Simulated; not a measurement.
**Single-point calculation of LiC**

- system: LiC (Immm, 4 atoms in the cell)
- method: DFT, LDA, all-electron LAPW, scalar-relativistic

The structure derives from an entry of the Crystallography Open Database. It belongs to a series of runs on one base structure; here: shortest bond scaled by 0.75, LAPW.

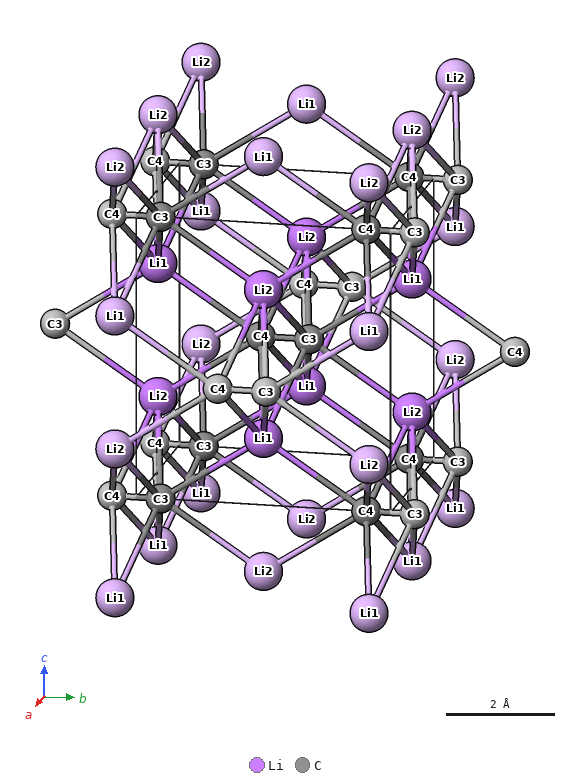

Figure 1. The input geometry (ball-and-stick view of the cell 2 times as large as that of the calculation, set on its symmetry axes, seen slightly off an axis; neighbours outside the cell are drawn fainter; atoms are numbered from 1 in the order of the input). An atom can appear more than once, as a periodic image.

## Input
```yaml
crystal:
  lattice:
    - [-1.826, 2.4156, 2.7172]
    - [1.826, -2.4156, 2.7172]
    - [1.826, 2.4156, -2.7172]
  atoms:
    - { symbol: Li, position: [0.736, 0.236, 0.5] }
    - { symbol: Li, position: [0.264, 0.764, 0.5] }
    - { symbol: C, position: [0.095175, 0.0, 0.095175] }
    - { symbol: C, position: [0.904825, 0.0, 0.904825] }
kpoints:
  mp_grid: { grid: [8, 8, 8] }
scf:
  occupations: { method: fermi_dirac, width: 0.05 }
hamiltonian:
  xc: lda
  pseudopotentials: { kind: all_electron, lapw: { basis_error: 0.001 } }
output:
  forces: true
  stress: true
  eigenvalues: true
  populations: true
```

Machine: 1 thread of Arm Neoverse N1, 24 GiB of memory available, shared host.

Command:
```bash
dft run input.yaml --threads 1 --pin off --max-ram 3072MiB --backend cpu --events-out ev --progress --plain --runs-dir out
```

## What the program printed
```
Li: projections on atomic orbitals take those of the free atom 1s2 2s1, of charge +0.00 (hamiltonian.pseudopotentials.projection_atoms)
C: projections on atomic orbitals take those of the free atom 1s2 2s2 2p2, of charge +0.00 (hamiltonian.pseudopotentials.projection_atoms)
LAPW: plane waves up to 18.606 Å⁻¹, error target 1.0e-3 eV per atom; small_component_spin mean_spin; Li in spheres of 0.460 Å, 3 of its electrons in bands, Dirac shells []; C in spheres of 0.460 Å, 6 of its electrons in bands, Dirac shells [] (how accurate: hamiltonian.pseudopotentials.lapw.basis_error, Limitations)
Engine: dft, aarch64-unknown-linux-gnu
Pseudopotentials: kind: all_electron
Pseudopotential: Li, LAPW, valence charge 3, lapw/all_electron/scalar/gaussian/Li, Koelling and Harmon's equation, gaussian nucleus
Pseudopotential: C, LAPW, valence charge 6, lapw/all_electron/scalar/gaussian/C, Koelling and Harmon's equation, gaussian nucleus
Functional definition: SPW92
  exchange = slater_x
  correlation = pw_c
Error: memory limit exceeded: the `scf loop` phase needs 3.71 GiB against the run's memory maximum of 3.00 GiB; largest carriers: full-potential basis 3.02 GiB, unmodelled-tail allowance 0.28 GiB, full-potential band sums 0.12 GiB, wavefunctions 0.10 GiB, density mixer 0.06 GiB; a smaller basis.ecutwfc or, where none is typed, a larger hamiltonian.pseudopotentials.lapw.basis_error lowers the `full-potential` rows, and so do fewer k-points and bands; a spill directory would not be enough: with 95 of 95 wavefunction blocks spilled the largest phase would still need 3.62 GiB
with nothing else changed it takes a maximum of at least 3.71 GiB, with nothing to spare, and 4.08 GiB leaves up to a tenth: --max-ram 4.08GiB where that set the maximum, else more of the term that did, and with no share typed, where 4.08 GiB is over 0.88 of the host's memory or its container's limit, a share of 0.88 or more that holds the maximum too (--max-ram-frac F), where one does; The budget is ten elevenths of this run's memory maximum, which was set by `override`, `--max-ram`. Only more of that lifts it, as far as the next of its terms, where there is one: `probe`, the memory found free on the host or within its container's limit (plus what this process already holds); `hard-limit-fraction`, `--max-ram-frac`'s share of the host's memory or its container's limit, at most the whole. Or run on fewer --threads (every phase holds memory for each worker), or reduce the deck (k-points, bands, cutoff, basis.xc_grid; a resume cannot: its deck is fixed); --dry-run prints the memory plan (there is none under scf.eigensolver.kind: dense, nor of a phonons: deck that is refused for the q-mesh of its integrals; under relax.cell it leaves out what runs after the relaxation; the manual's page Python interface lists what else it leaves out, under The engine at run.memory_plan())
```

## What the run reported

```json
{"quantity": "outcome", "value": "refused by the program"}
{"quantity": "space group (tolerance 0.01 Å)", "value": "Immm (71)"}
```

The program refused the input: “memory limit exceeded: the `scf loop` phase needs 3.71 GiB against the run's memory maximum of 3.00 GiB; largest carriers: full-potential basis 3.02 GiB, unmodelled-tail allowance 0.28 GiB, full-potential band sums 0.12 GiB, wavefunctions 0.10 GiB, density mixer 0.06 GiB …”

The run behind this (4 atoms in its input) lasted 1.6 s of wall time on one thread of Arm Neoverse N1. The machine was shared, so the time is rough. The program was a development build.
